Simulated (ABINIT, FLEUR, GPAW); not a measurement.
Misses of the computed band gap against measured values for 7 crystals, in order of the measured value (0.19 to 7.77 eV). Calculated with ABINIT, FLEUR, GPAW for static lattices; spin-orbit coupling is off unless named.

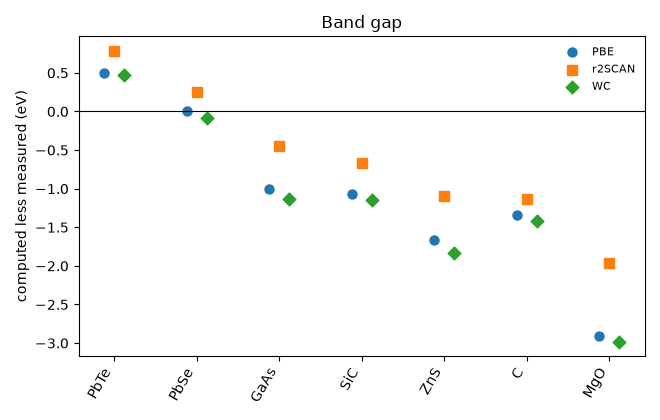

### Which level lies closest to the measurements, and where is the worst miss?

r2SCAN lies closest. Mean absolute errors: r2SCAN 0.91, PBE 1.22, WC 1.30 eV; mean signed errors: PBE -1.07, r2SCAN -0.61, WC -1.16. The worst miss is WC on MgO (-2.98). Measured values are compiled from printed reference works.
